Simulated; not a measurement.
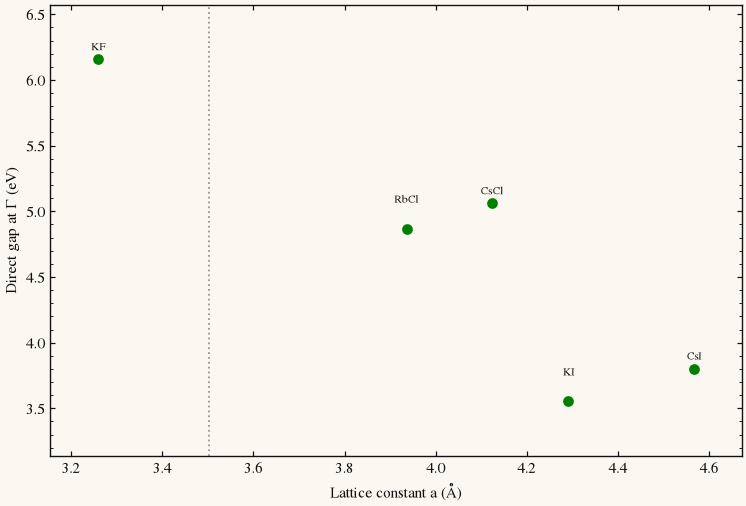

Direct gap at Γ, for six CsCl-type crystals against the lattice constant, each in its database cell. All by LAPW with PBEsol, without spin-orbit coupling, no moments; potentials: all-electron LAPW.

| compound | a (Å) | k mesh | Γ (eV) | smallest gap found (eV) |
| --- | --- | --- | --- | --- |
| KF | 3.259 | 8×8×8 | 6.16 | 6.11 |
| RbCl | 3.936 | 6×6×6 | 4.87 | 4.77 |
| CsCl | 4.123 | 6×6×6 | 5.06 | 5.06 |
| KI | 4.291 | 6×6×6 | 3.55 | 3.19 |
| CsI | 4.567 | 6×6×6 | 3.80 | 3.72 |

Q: NaCl (a = 3.502 Å, dotted line) is left out. Estimate its value at Γ.

A: A straight line through the other values at Γ gives 5.73 eV. The run gives 4.34 eV at Γ, so the line misses by 1.39 eV: a straight line in the lattice constant doesn't capture this level.

Q: Does the value at Γ follow the lattice constant?

A: Loosely: it tends to fall by about 1.4 eV per Å (correlation −0.74). That rests on KF alone: without it the correlation is −0.45. More than one element changes from compound to compound, so size isn't the only cause. The lowest value is 3.55 eV (KI) and the highest 6.16 eV (KF).

LDA, GGA and most meta-GGA functionals understate gaps. Spin-orbit coupling is left out, which matters for Cs and I. The usual form of KF is rocksalt. The usual form of NaCl is rocksalt. The usual form of RbCl is rocksalt. The usual form of KI is rocksalt. The cells aren't all at rest for this functional, so they lie at different pressures. In KF, NaCl, RbCl, KI and CsI the smallest gap is indirect or lies off these points.

Time and hardware: 6 timed runs behind this (inputs of 2 atoms) took 3.3 to 20 s of wall time each (median 5.8 s), on one thread of various Arm Neoverse and Intel Xeon processors (where recorded). For example: PBEsol single point (2 runs), 3.3 to 4.3 s each; PBEsol band structure (2 runs), 6.1 to 20 s each. Each time covers all that its run computed. Some hosts were shared, and the program was a development build.
